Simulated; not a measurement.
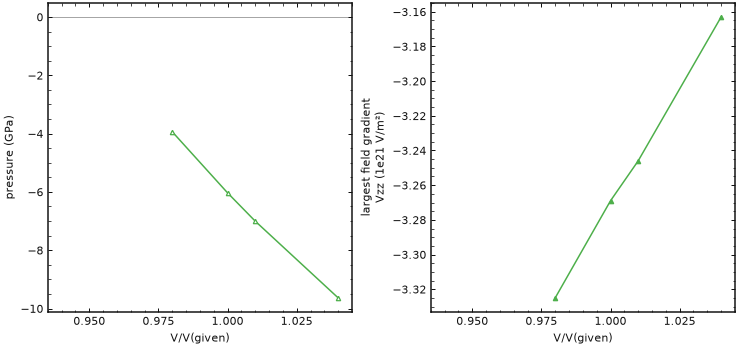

The figure shows the pressure and largest field gradient Vzz against V/V(given) for Zr₂Cu, space group I4/mmm (No. 139).

Cell as given: a = 6.038 Å, b = 6.038 Å, c = 6.038 Å, α = 149.06°, β = 149.06°, γ = 44.32°; 3 atoms.

How it was computed, with an electronic-structure code: periodic Kohn-Sham DFT of a crystal at fixed atoms, scaled to the stated factor times the given cell; pressure positive in compression. Level: LDA.

| setting | value |
| --- | --- |
| method | frozen-core PAW |
| relativity | scalar |
| k mesh | 14×14×14 |
| occupations | Fermi–Dirac |
| smearing width | 0.05 eV |
| wave cutoff | 420 eV |
| PAW set | soft_2 |

V(given) is 19.33 Å³/atom.

The point at V/V(given) 0.94 is left out of the plot. What does the calculation give there?

```csv
V/V(given),pressure (GPa),largest field gradient Vzz (1e21 V/m²)
0.94,0.9,-3.411
```

Limits of the calculation: PAW files made with PBE; no gap: field gradients move with the k mesh; the atomic fractions, and in a volume scan the shape, are frozen while scaling, which makes layered, chain and framework solids too stiff.

Time and hardware: 5 timed runs behind this (inputs of 3 atoms) needed 20 to 55 s of wall time each (median 22 s), on one thread of Arm Neoverse V1. Launch command: `dft run input.yaml --threads 1 --pin off --max-ram 4096MiB --backend cpu --events-out ev --progress --plain --runs-dir out`. The hosts were shared, and the program was a development build.
